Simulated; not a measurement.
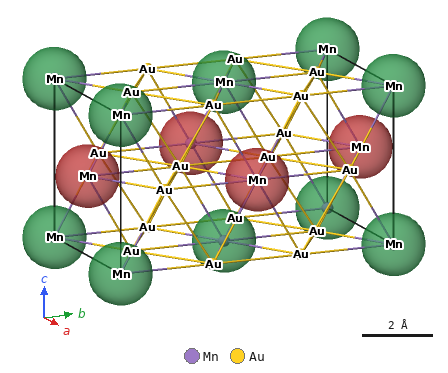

Figure 1: MnAu₂. Isosurfaces of the spin density (up minus down) at +0.2 (green) and −0.2 e/Å³ (red), seen slightly off an axis. Sticks mark near contacts.

Space group I4/mmm; started from the MnAu2 prototype; the SCF solution may not be the lowest one; the program warned that another magnetic order may lie lower; spin-polarised.

All numbers below come from DFT PBEsol, scalar-relativistic, plane waves, PAW.

```cif
data_structure
_symmetry_space_group_name_H-M 'P 1'
_symmetry_Int_Tables_number 1
_cell_length_a 4.7411
_cell_length_b 8.6462
_cell_length_c 4.7411
_cell_angle_alpha 90.000
_cell_angle_beta 90.000
_cell_angle_gamma 90.000
_cell_volume 194.35
loop_
_atom_site_label
_atom_site_type_symbol
_atom_site_fract_x
_atom_site_fract_y
_atom_site_fract_z
_atom_site_occupancy
Mn1 Mn 0.50000 0.50000 0.00000 1
Mn2 Mn 0.00000 0.00000 0.00000 1
Au1 Au 0.00000 0.66068 0.00000 1
Au2 Au 0.50000 0.16068 0.00000 1
Au3 Au 0.50000 0.83932 0.00000 1
Au4 Au 0.00000 0.33932 0.00000 1
Mn3 Mn 0.00000 0.50000 0.50000 1
Mn4 Mn 0.50000 0.00000 0.50000 1
Au5 Au 0.50000 0.66068 0.50000 1
Au6 Au 0.00000 0.16068 0.50000 1
Au7 Au 0.00000 0.83932 0.50000 1
Au8 Au 0.50000 0.33932 0.50000 1
```

### Describe the spin distribution.

The spin density sits on Mn: +3.9 μB (×2) and −3.9 μB (×2) in one cell of 12 atoms: antiferromagnetic in this solution, which needn't be the ground state, with every nearest magnetic neighbour opposed. The cell of the calculation (6 atoms) carries 0.0 μB of net spin moment.

Timing: a run of the PBEsol single point behind this (6 atoms in its input) needed 67 s on 4 threads of Intel Xeon Platinum 8259CL (Skylake/Cascade Lake), with a peak memory of 1.9 GiB. Command: `dft run input.yaml --threads 4 --pin off --max-ram 9216MiB --backend cpu --events-out ev --progress --plain --runs-dir out`. The host was shared with other jobs. The program was a development build.
